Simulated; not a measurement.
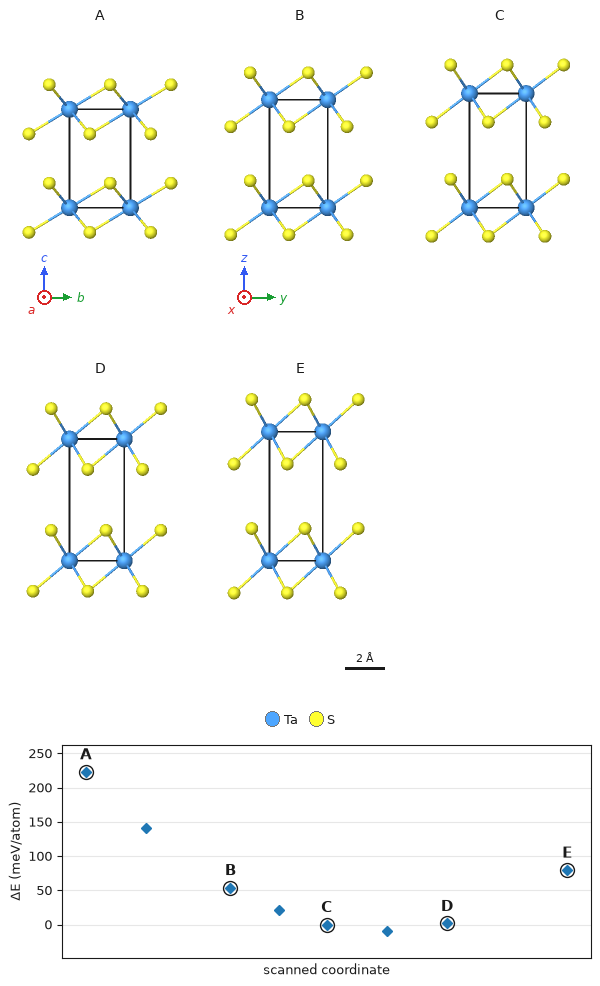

Frames of a one-coordinate scan of solid TaS2 (P-3m1). x, y and z are the Cartesian axes of the input. The picture is a ball-and-stick view of the cell of the calculation, seen along the a axis.

These are results of DFT PBE+D3(BJ), scalar-relativistic, plane waves, PAW, not measurements. Set-up: plane-wave cutoff 420 eV; k-point mesh 18 × 18 × 10; occupations gaussian; smearing width 0.15 eV; no spin polarisation. Energies (free energies at the smearing named) are counted from the cell as listed in its source, which wasn't relaxed.

Q: Which coordinate changes from frame to frame?

A: The ratio of the cell's length along z to its lengths across, counted as 1 for the reference, is changed at fixed volume (a c/a path), with the atoms kept at their fractional coordinates. In the frames the relative ratio is 0.80 (A), 0.92 (B), 1.00 (C), 1.10 (D), 1.20 (E). The lowest computed point lies at the relative ratio 1.05 (−9.0 meV/atom). The unrelaxed reference is under a pressure of 5.5 GPa. The distortion keeps the space group P-3m1. At the relative ratio 0.80 the cell of the drawing goes a 3.350 → 3.609 Å, b 3.350 → 3.609 Å, c 5.860 → 5.050 Å.

Cost: 8 of the runs behind this (PBE+D3(BJ) single point; inputs of 3 atoms) needed 10 to 12 s of wall time each (median 11 s), on one thread (processor not recorded). The program was a development build.
